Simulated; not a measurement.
Input of the run:

```yaml
crystal:
  lattice:
    - [1.6170930752, 0.9336291223, 4.800592584]
    - [-1.6170930752, 0.9336291223, 4.800592584]
    - [0.0, -1.8672582446, 4.800592584]
  atoms:
    - { symbol: Sn, position: [0.5, 0.5, 0.5] }
    - { symbol: O, position: [0.76283, 0.76283, 0.76283] }
    - { symbol: O, position: [0.23717, 0.23717, 0.23717] }
hamiltonian:
  xc: r2scan
  pseudopotentials: { kind: paw }
kpoints:
  mp_grid: { grid: [10, 10, 10] }
  band_path:
    path:
      - [[0.0, 0.0, 0.0], [0.5, 0.0, 0.0], [0.5, 0.1918821804, -0.1918821804]]
      - [[0.8081178196, 0.5, 0.1918821804], [0.5, 0.5, 0.5], [0.0, 0.0, 0.0], [0.3459410902, 0.0, -0.3459410902]]
      - [[0.6540589098, 0.3459410902, 0.0], [0.5, 0.5, 0.0], [0.6540589098, 0.6540589098, 0.1918821804], [0.5, 0.5, 0.5]]
      - [[0.5, 0.0, 0.0], [0.8081178196, 0.3459410902, 0.3459410902]]
    npoints: 14
scf:
  occupations: { method: fermi_dirac, width: 0.05 }
  n_extra_bands: 7
output:
  forces: true
  stress: true
  eigenvalues: true
  fatbands: false
```

System: SnO2, space group R-3m, 3 atoms in the primitive cell.

Method: r2SCAN, built-in PAW, no spin polarisation, no spin-orbit coupling, 10×10×10 k mesh, 500 eV cutoff, Fermi-Dirac smearing of 0.05 eV.

Predict the main features of the band structure and density of states. The path is Γ–L–B1|B–Z–Γ–X|Q–F–P1–Z|L–P.

A semiconductor. The gap along this path is 2.43 eV and indirect, from the valence-band top between Γ and X to the conduction-band bottom at Γ; the smallest direct gap is 2.55 eV, at Γ. At F the top valence band lies only 0.03 eV lower. The top valence band spans 0.8 eV and the lowest conduction band 4.3 eV. The direct gaps are 5.73 eV at F, 5.98 eV at P1 and 5.98 eV at P. Within the window shown, the tallest peak of the filled states lies 0.5 eV under the valence-band top, at about 4.5 states per eV and cell.

The PAW data sets were made with another functional. LDA, GGA and most meta-GGA functionals understate gaps. The cell is at −7 GPa in this functional. The usual form of SnO2 is rutile. In reduced coordinates of the cell that was run, L is (0.5, 0, 0), B1 is (0.5, 0.192, −0.192), B is (0.808, 0.5, 0.192), Z is (0.5, 0.5, 0.5), X is (0.346, 0, −0.346), Q is (0.654, 0.346, 0), F is (0.5, 0.5, 0), P1 is (0.654, 0.654, 0.192) and P is (0.808, 0.346, 0.346).

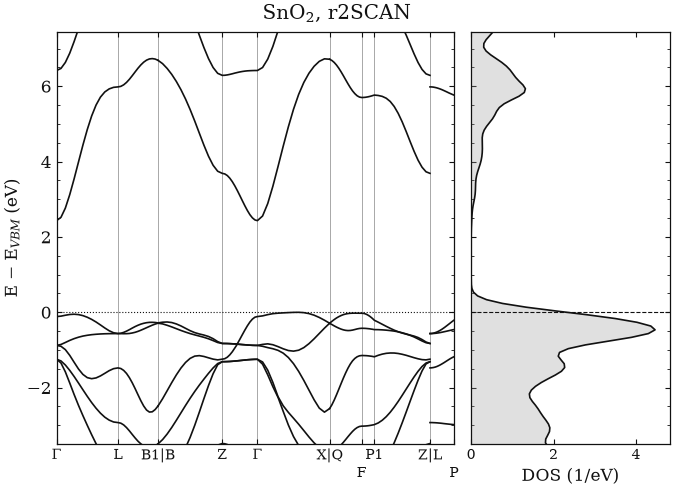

Band structure and density of states. Energies are counted from the top of the valence band. The DOS curve is built from the levels of the k mesh with Gaussians 0.55 eV wide, which also blur the band edges; ripples of that width can come from the mesh.

Time and hardware: the r2SCAN band structure behind this (3 atoms in its input) took 8.2 s (wall time) on 2 threads of Arm Neoverse V2. The command was `dft run input.yaml --threads 2 --pin off --max-ram 5632MiB --backend cpu --events-out ev --progress --plain --runs-dir out`. The host was shared, and the program was a development build.
